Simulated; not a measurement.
Cell and atoms:

```yaml
crystal:
  lattice:
    - [5.01501, 0.00000, 0.00000]
    - [-2.50750, 4.34312, 0.00000]
    - [0.00000, 0.00000, 8.53944]
  atoms:
    - { symbol: Si, position: [0.66667, 0.33333, 0.93705] }
    - { symbol: Si, position: [0.66667, 0.33333, 0.56295] }
    - { symbol: Si, position: [0.33333, 0.66667, 0.06295] }
    - { symbol: Si, position: [0.33333, 0.66667, 0.43705] }
    - { symbol: O, position: [0.00000, 0.41206, 0.00000] }
    - { symbol: O, position: [0.41206, 0.41206, 0.50000] }
    - { symbol: O, position: [0.58794, 0.00000, 0.50000] }
    - { symbol: O, position: [0.58794, 0.58794, 0.00000] }
    - { symbol: O, position: [0.00000, 0.58794, 0.50000] }
    - { symbol: O, position: [0.66667, 0.33333, 0.75000] }
    - { symbol: O, position: [0.33333, 0.66667, 0.25000] }
    - { symbol: O, position: [0.41206, 0.00000, 0.00000] }
```

Question: What does this file describe?

Answer: The solid is SiO$_{2}$. Space group: P6_322 (No. 182). Lattice: primitive hexagonal. Counting shared atoms by their share gives 4 Si, 8 O, or 12 atoms. The polyhedra are SiO4 tetrahedra; they share corners. Si is linked to four O in a tetrahedral arrangement at 1.60 to 1.61 Å. The O atoms are each bonded to two Si at 1.60 to 1.61 Å. The bonds build a three-dimensional framework.

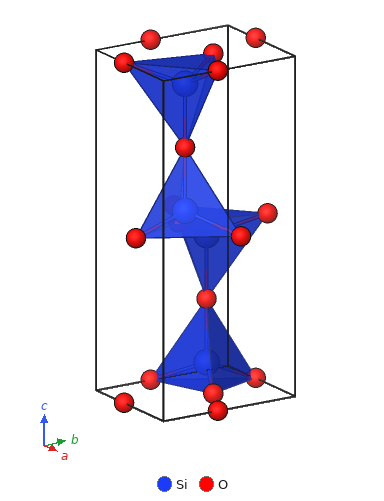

The crystal in a polyhedral representation, seen slightly off an axis. The outline marks the conventional unit cell. Colours: silicon blue, oxygen red.

The structure was taken from a structure listed in the Materials Project. This is the structure after a relaxation with the program, DFT LDA, scalar-relativistic, plane waves, PAW.

A run of the LDA cell relaxation behind this (12 atoms in its input) took 63 s of wall time on 2 threads of Arm Neoverse V2, with a peak memory of 0.45 GiB. The command was `dft run input.yaml --threads 2 --pin off --max-ram 5120MiB --backend cpu --events-out ev --progress --plain --runs-dir out`. The host was shared with other jobs. The program was a development build.
